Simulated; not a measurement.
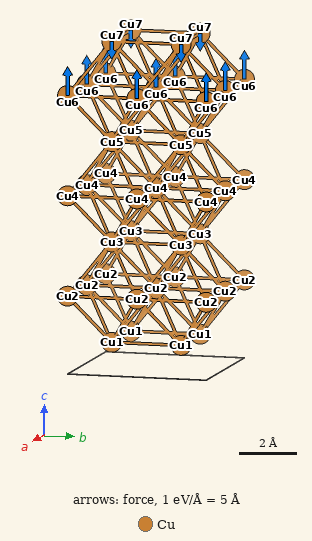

Starting geometry of a slab of composition Cu with the computed forces as blue arrows. Style: ball-and-stick. Shown: the 2 × 2 repeat of the cell, outlined in the plane, without the vacuum, slightly off an axis.

The slab is the (1 0 0) face of Cu. The run lets the atoms move in a fixed cell, from this start: the (1 0 0) slab of Cu, cut from the database cell, not relaxed. 3 atoms are held fixed.

Theory: Kohn-Sham DFT of a periodic cell, PBE, built-in PAW.

The input:
```yaml
crystal:
  lattice:
    - [2.556191014, 0.0, 0.0]
    - [0.0, 2.556191014, 0.0]
    - [0.0, 0.0, 25.845]
  atoms:
    - { symbol: Cu, position: [0.5, 0.5, 0.2901915264] }
    - { symbol: Cu, position: [0.0, 0.0, 0.3601276843] }
    - { symbol: Cu, position: [0.5, 0.5, 0.4300638421] }
    - { symbol: Cu, position: [0.0, 0.0, 0.5] }
    - { symbol: Cu, position: [0.5, 0.5, 0.5699361579] }
    - { symbol: Cu, position: [0.0, 0.0, 0.6398723157] }
    - { symbol: Cu, position: [0.5, 0.5, 0.7098084736] }
hamiltonian:
  xc: pbe
  pseudopotentials: { kind: paw }
kpoints:
  mp_grid: { grid: [10, 10, 1] }
scf:
  occupations: { method: fermi_dirac, width: 0.05 }
output:
  forces: true
  eigenvalues: true
relax:
  f_tol: 0.02
  max_steps: 40
  constraints: [{ sites: [0, 1, 2] }]
efield:
  axis: 3
  dipole_correction: true
  ramp_width: 0.04
```

Run as
```bash
dft run input.yaml --threads 4 --pin off --max-ram 11264MiB --backend cpu --events-out ev --progress --plain --runs-dir out
```

> What follows when this structure is relaxed?

It isn't relaxed: the largest force vector, on Cu6, is 0.21 eV/Å. The final displacements follow the starting forces only in part (cosine between the two patterns 0.53). Over 2 accepted moves (3 points after the start) the energy falls by 4.7 meV per cell of the calculation. The largest force component left free by the constraints goes from 0.21 to 0.0033 eV/Å. 1 step only repeated the SCF at the same geometry. Cu6 moves most: 0.056 Å along the normal (+c). The lattice vectors keep their values. Near-neighbour distances that change, for instance: Cu6–Cu7 2.556 → 2.529 Å, Cu3–Cu4 2.556 → 2.569 Å.

The PBE relaxation behind this (7 atoms in its input) took 31 s (wall time) on 4 threads of Arm Neoverse V2, with a peak memory of 0.68 GiB. The host was shared, so the time is rough. The program was a development build.
